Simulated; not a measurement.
System: Hf7O16 (cell with a defect).

Input file:

```
crystal:
  lattice:
    - [4.2172845437, 0.0, 5.1949679113]
    - [-5.0956762395, 5.1770571806, 0.0019234373]
    - [-5.0956762395, -5.1770571806, 0.0019234373]
  atoms:
    - { symbol: Hf, position: [0.7081795841, 0.4440393402, 0.986993507] }
    - { symbol: Hf, position: [0.7918204159, 0.013006493, 0.0559606598] }
    - { symbol: Hf, position: [0.7918204159, 0.513006493, 0.5559606598] }
    - { symbol: Hf, position: [0.2918204159, 0.5559606598, 0.013006493] }
    - { symbol: Hf, position: [0.2918204159, 0.0559606598, 0.513006493] }
    - { symbol: Hf, position: [0.2081795841, 0.486993507, 0.4440393402] }
    - { symbol: Hf, position: [0.2081795841, 0.986993507, 0.9440393402] }
    - { symbol: O, position: [0.9791821414, 0.1386786441, 0.390713792], spin: 0.286 }
    - { symbol: O, position: [0.9799930223, 0.6373375156, 0.8955208615] }
    - { symbol: O, position: [0.5209256318, 0.5976525776, 0.3633531637], spin: 0.286 }
    - { symbol: O, position: [0.5200069777, 0.1044791385, 0.8626624844] }
    - { symbol: O, position: [0.0200069777, 0.3626624844, 0.1044791385] }
    - { symbol: O, position: [0.0178769755, 0.8639042122, 0.5957963054], spin: 0.286 }
    - { symbol: O, position: [0.481055956, 0.901143227, 0.1327381198], spin: 0.286 }
    - { symbol: O, position: [0.4799930223, 0.3955208615, 0.6373375156] }
    - { symbol: O, position: [0.3422919813, 0.8096438783, 0.468460443], spin: 0.286 }
    - { symbol: O, position: [0.3408778816, 0.3034924024, 0.9661506019] }
    - { symbol: O, position: [0.1591221184, 0.5338493981, 0.6965075976] }
    - { symbol: O, position: [0.1591221184, 0.0338493981, 0.1965075976] }
    - { symbol: O, position: [0.6591221184, 0.6965075976, 0.0338493981] }
    - { symbol: O, position: [0.6632295013, 0.1976327369, 0.5309509123], spin: 0.286 }
    - { symbol: O, position: [0.8371733497, 0.9675615803, 0.7955220753], spin: 0.286 }
    - { symbol: O, position: [0.8408778816, 0.4661506019, 0.3034924024] }
  host:
    lattice:
      - [5.0956762395, 0.0, -0.0019234373]
      - [0.0, 5.1770571806, 0.0]
      - [-0.8783916959, 0.0, 5.1968913486]
    atoms:
      - { symbol: Hf, position: [0.2771467369, 0.4570458332, 0.7081795841] }
      - { symbol: Hf, position: [0.7228532631, 0.9570458332, 0.7918204159] }
      - { symbol: Hf, position: [0.7228532631, 0.5429541668, 0.2918204159] }
      - { symbol: Hf, position: [0.2771467369, 0.0429541668, 0.2081795841] }
      - { symbol: O, position: [0.4471346452, 0.7418166541, 0.9799930223] }
      - { symbol: O, position: [0.5528653548, 0.2418166541, 0.5200069777] }
      - { symbol: O, position: [0.5528653548, 0.2581833459, 0.0200069777] }
      - { symbol: O, position: [0.4471346452, 0.7581833459, 0.4799930223] }
      - { symbol: O, position: [0.0712348773, 0.3373418005, 0.3408778816] }
      - { symbol: O, position: [0.9287651227, 0.8373418005, 0.1591221184] }
      - { symbol: O, position: [0.9287651227, 0.6626581995, 0.6591221184] }
      - { symbol: O, position: [0.0712348773, 0.1626581995, 0.8408778816] }
basis:
  ecutwfc: 420
  xc_grid: 2
kpoints:
  mp_grid: { grid: [2, 2, 2], shift: [0.5, 0.5, 0.5] }
hamiltonian:
  xc: pbesol
scf:
  occupations: { method: gaussian, width: 0.02 }
  lower_state_search: "off"
output:
  forces: true
  stress: false
  eigenvalues: true
  populations: true
  charged_corrections:
    defect_position: [0.70817958, 0.94403934, 0.48699351]
    epsilon: [[20.6256, 0.0, 1.3529], [0.0, 18.8206, 0.0], [1.3529, 0.0, 15.2574]]
  write_density: true
  write_potential: true
  elf: true
  volumetric_format: npy
magnetization:
  spin_polarized: true
relax:
  adjacent_minimum: "off"
  f_tol: 0.03
  max_steps: 40
```

Run with:

```sh
dft run input.yaml --threads 8 --pin off --max-ram 16384MiB --backend cpu --events-out ev --progress --plain --runs-dir out
```

The fields are those of the run's last geometry, not of the input's.

Spin-polarised.

Method: DFT PBEsol, scalar-relativistic, plane waves, PAW.

### What will maps of the valence pseudo-density, electron localisation function and spin density show?

Hf–O (2.06 Å): the density is about 0.82 e/Å³ at the midpoint; the ELF peaks at about 0.85 in the valence shell of O, 0.6 Å from its nucleus, and drops to about 0.20 between the two atoms (no localised pair shows between them).
Hf–O (2.08 Å): ρ at the midpoint is about 0.78 e/Å³; the ELF peaks at about 0.85 in the valence shell of O, 0.6 Å from its nucleus, and drops to about 0.20 between the two atoms (no shared electron pair shows on this line).
The largest spin moments sit on O: +0.7 μB (×3) in one cell of 23 atoms, with smaller moments on other sites: O (up to +0.29 μB): parallel main moments (a ferromagnetic arrangement) in this solution. The cell of the calculation (23 atoms) carries 4.0 μB of net spin moment.

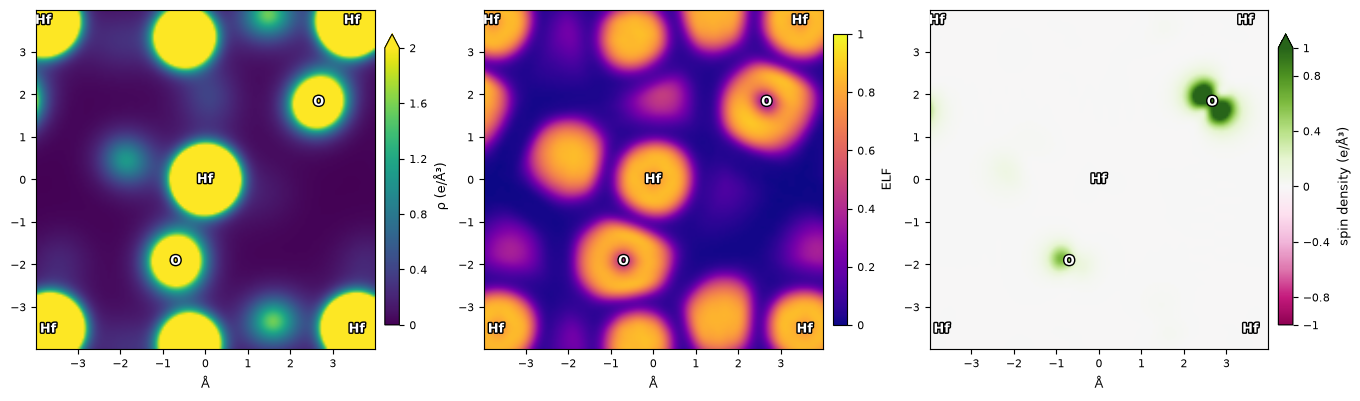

Computed valence pseudo-density, electron localisation function and spin density on the (100) plane of the calculation cell, in this order. Atoms just off the plane (Hf, 0.4 Å away and O, 0.6 Å away) can leave unmarked features too.

In a PAW calculation such maps are meaningful between the atoms, not at the nuclei.

Time and hardware: the PBEsol relaxation behind this (23 atoms in its input) needed 3.6 min (wall time) on 8 threads of Arm Neoverse V1, with a peak memory of 1.9 GiB. The machine was shared, and the program was a development build.
